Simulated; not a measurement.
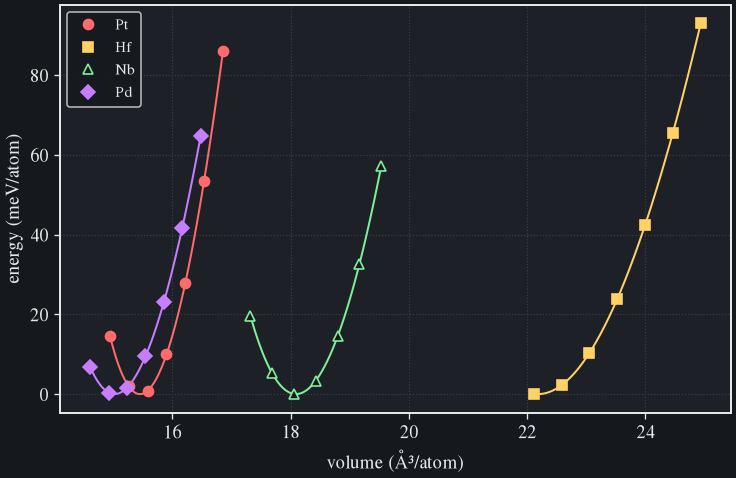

Caption: Energy against volume, with one curve for each element, for Hf, Nb, Pd and Pt (all in space group Im-3m (No. 229)).

Settings that differ: Pt: k mesh 12×12×12; Hf: k mesh 10×10×10; Nb: k mesh 11×11×11; Pd: k mesh 12×12×12.

The fitted equilibrium volumes, smallest first, are Pd 15.027, Pt 15.456, Nb 18.093, Hf 22.182 Å³/atom. The fitted bulk moduli, smallest first, are Hf 101.8, Nb 179.5, Pd 180.4, Pt 261.3 GPa.

Computed with an electronic-structure code: plane-wave DFT, no spin polarisation; energies at scaled volumes of the given cell, shape and fractions fixed, counted from the fit's minimum, third-order Birch-Murnaghan fit. Level: r2SCAN.

- occupations: Fermi–Dirac
- smearing width: 0.05 eV
- potentials: built-in PAW
- wave cutoff: 500 eV
- density cutoff: 2000 eV

Caveats: the fit and the printed pressures may not fully agree, or the minimum may lie near the end of the range (Hf); spin-orbit coupling left out, heavy elements (Pt).

Cost: 4 timed runs behind this (r2SCAN equation of state) took 11 to 79 s of wall time each, on 1 to 2 threads of Intel Xeon at 2.3 GHz or Intel Xeon at 2.5 GHz (Skylake/Cascade Lake). The hosts were shared, so the times are rough. The program was a development build.
